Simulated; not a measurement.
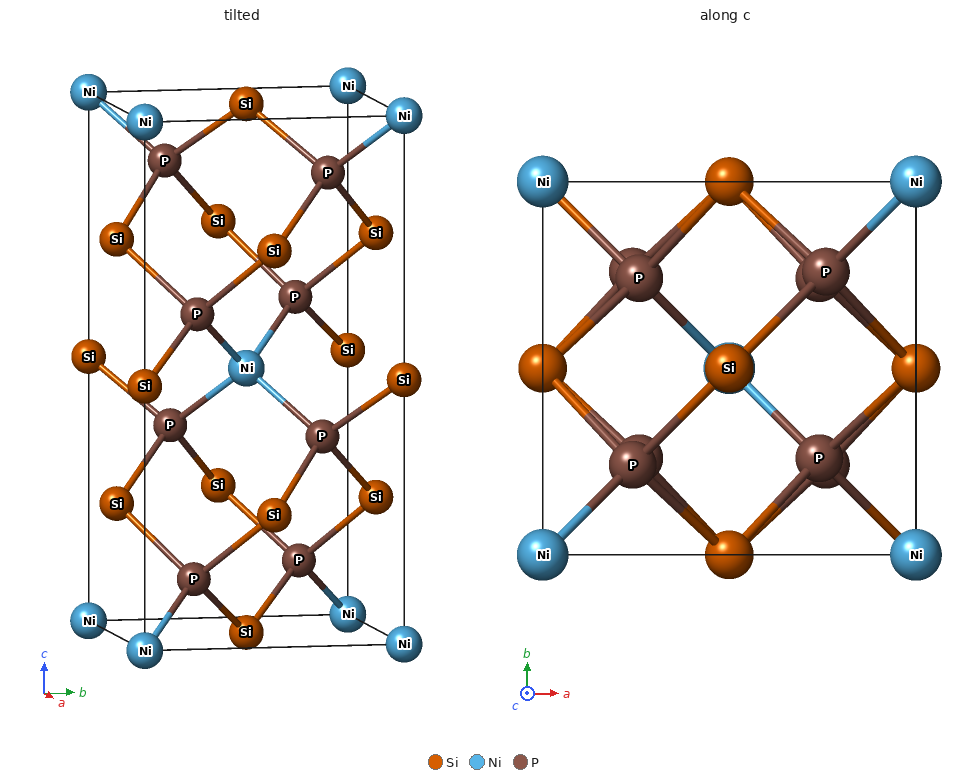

Ball-and-stick model, viewed slightly off an axis and along the c axis. The frame is the conventional unit cell; atoms at its boundary are shown with their periodic copies.

Si₃NiP₄, space group I-42m (No. 121), a = 5.170 Å, b = 5.170 Å, c = 10.368 Å, α = 90.00°, β = 90.00°, γ = 90.00°. The cell started as a structure listed in the Materials Project. Earlier steps of the study, as a rule a relaxation of our own, may have changed the cell and positions, so they can lie some per cent off the listed ones. It was the input of a calculation with the program.

This one geometry was computed with an electronic-structure code (DFT, plane waves, PAW) at four levels of theory: HSE06, r2SCAN, PBE0 and PBE. It was relaxed beforehand with r2SCAN.

Which level gives the highest pressure at this volume, and what does that say about its equilibrium volume?

Highest: PBE (2.4 GPa), which points to the largest equilibrium volume. Lowest, with the smallest volume: HSE06 (-0.7 GPa) and PBE0 (-0.9 GPa). Levels within 0.5 GPa of each other can't be told apart.

How does the band gap change with the level of theory?

PBE: a gap of 0.31 eV, indirect; r2SCAN: a gap of 0.44 eV, indirect; HSE06: a gap of 0.91 eV, indirect; PBE0: a gap of 1.56 eV, indirect.

Collect the results in a table.

| level | cutoff (eV) | k-mesh of the run's cell | gap (eV) | pressure (GPa) |
| --- | --- | --- | --- | --- |
| HSE06 | 420 | 4×4×4 | 0.91 | -0.7 |
| r2SCAN | 500 | 8×8×8 | 0.44 | 0.0 |
| PBE0 | 420 | 4×4×4 | 1.56 | -0.9 |
| PBE | 420 | 8×8×8 | 0.31 | 2.4 |

Gaps are taken on the k-mesh, the band path or extra points of each run.

Wall-clock times with 8 atoms in the input: PBE band structure, 3.9 s; r2SCAN single point, 6.2 s; PBE0 single point, 54 s; HSE06 single point, 56 s. They ran on 4 threads of AMD EPYC 9R45 (Zen 5). Launch command: `dft run input.yaml --threads 4 --pin off --max-ram 5529MiB --backend cpu --events-out ev --progress --plain --runs-dir out`. This isn't a like-for-like benchmark. The hosts were shared with other jobs. The program was a development build.
